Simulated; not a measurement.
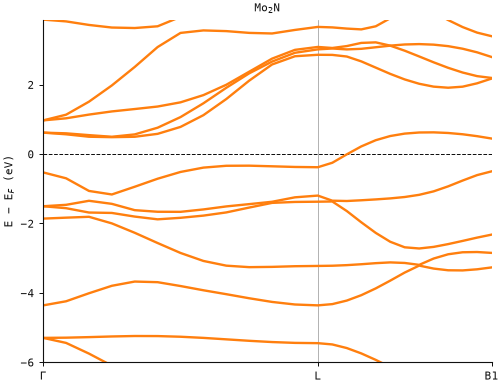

What does this figure show?

Band structure of Mo₂N, space group R-3m, 3 atoms in the primitive cell (a = 2.882 Å, c = 15.006 Å (hexagonal axes)). r2SCAN, all-electron LAPW, no spin polarisation, no spin-orbit coupling, 11×11×11 k mesh, Fermi-Dirac smearing of 0.05 eV. Energies are counted from the Fermi level.

A metal: 1 band crosses the Fermi level along this path. Bands cross the Fermi level on L–B1, and not on Γ–L. At Γ the nearest levels lie 0.53 eV below and 0.62 eV above the Fermi level.

The cell comes from a database of computed structures, and whether it is the stable form of this composition wasn't checked. Bands are joined in order of energy, so crossings between the computed points show as kinks or gaps. In reduced coordinates of the cell that was run, L is (0.5, 0, 0) and B1 is (0.5, 0.185, −0.185).

The r2SCAN band structure behind this (3 atoms in its input) took 38 s of wall time on 2 threads of Arm Neoverse V2, with a peak memory of 0.79 GiB. The host was shared, and the program was a development build.
